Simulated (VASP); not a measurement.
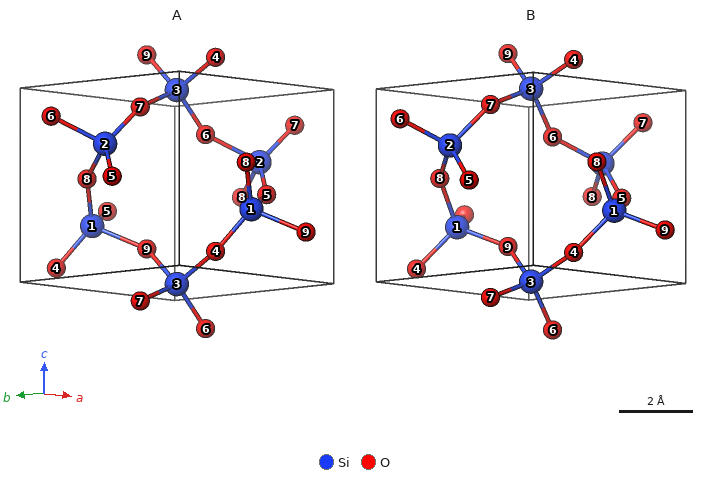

Two geometries of a crystal of SiO2 (set up in P3_121), drawn at one scale. One is the start of a relaxation, the other its converged end. A ball-and-stick model of the cell of the calculation, seen from a free direction.

All numbers below come from VASP 6.6.1, Kohn-Sham DFT of a periodic cell, PBEsol, VASP PAW PBE potentials, recommended. Settings: plane-wave cutoff 600 eV; k-point mesh 6 × 6 × 4; occupations gaussian; smearing width 0.02 eV; no spin polarisation.

Question: Which of the two is the end point?

Answer: Structure B is the relaxed one. The run lets cell and atoms move. The largest moves relative to the cell, 0.32 Å, are those of Si1, Si2 and Si3. Si1 goes along +a. By element the largest moves are Si 0.32 Å, O 0.20 Å. The drawn cell changes as follows: a = b 5.010 → 4.945 Å (−1.3 %), c 5.470 → 5.440 Å (−0.6 %); the volume changes by −3.1 %. Among the contacts that change: Si1–O4 1.535 → 1.624 Å, Si1–O5 1.692 → 1.620 Å. Among the angles between lasting bonds that change: O4–Si1–O8 128.6° → 109.3°, O5–Si1–O9 96.0° → 108.7°, Si1–O4–Si3 149.3° → 143.0°. The space group stays P3_121 (No. 152). The energy falls by 195 meV per atom in 47 geometry steps. Largest force component: 5.3 eV/Å at the start, 0.0036 eV/Å at the end. Pressure: 7.82 GPa at the start and 0.01 GPa at the end. At step 1 the optimiser overshot: the energy rose above the start, and later steps came back. It ran on 1 thread of Intel(R) Xeon(R) 6975P-C (Granite Rapids), with other jobs on the host.

Time and hardware: the PBEsol cell relaxation behind this (9 atoms in its input) took 33 min on one MPI rank of Intel Xeon 6975P-C (Granite Rapids). Launch command: `mpirun -np 1 vasp_std > vasp.out`. The machine was shared, so the time is rough.
